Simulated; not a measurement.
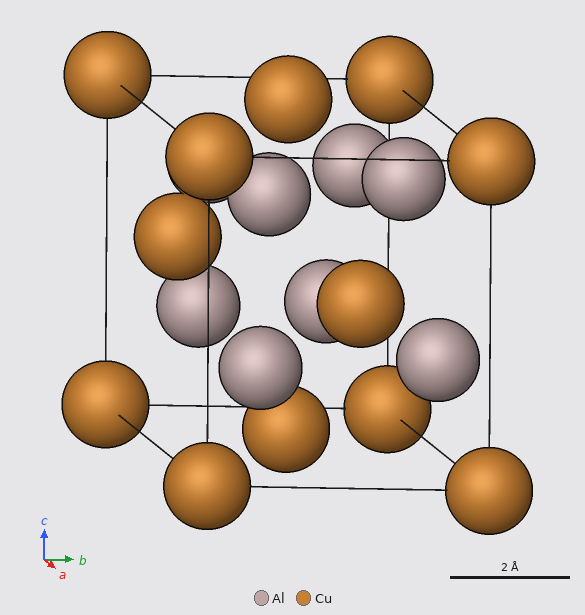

Crystal structure, spheres-only style, seen slightly off an axis. Atoms at the boundary of the unit cell (the box) are drawn once for each face, edge or corner they touch.

Al$_{2}$Cu, a = 5.60 Å, b = 5.05 Å, c = 5.80 Å, α = 95.80°, β = 88.81°, γ = 90.47°.

The numbers come from DFT PBEsol, scalar-relativistic, plane waves, PAW, using a cutoff energy of 420 eV, Brillouin-zone sampling on an 8×8×8 mesh, Gaussian smearing of 0.15 eV, no spin polarisation.

> Does it come out as a metal, or with a gap?

No gap: in this calculation bands cross the Fermi level.

> Give the pressure and its sign.

The computed pressure is 40.4 GPa (compressed: it would expand). The stress isn't hydrostatic: its largest component is 46.0 GPa in size.

Source of the structure: a structure listed in the Materials Project. The cell was then strained or its atoms displaced on purpose. A calculation with the program used it as input.

At this level of theory the run's own cell isn't at rest (compressed, at 40 GPa and forces up to 11.4 eV/Å), so its distances can differ from those at equilibrium, the more so the softer the solid.

Time and hardware: the PBEsol single point behind this (12 atoms in its input) took 3 min (wall time) on 2 threads of Arm Neoverse V2, with a peak memory of 1.8 GiB. Launch command: `dft run input.yaml --threads 2 --pin off --max-ram 5120MiB --backend cpu --events-out ev --progress --plain --runs-dir out`. The host was shared, and the program was a development build.
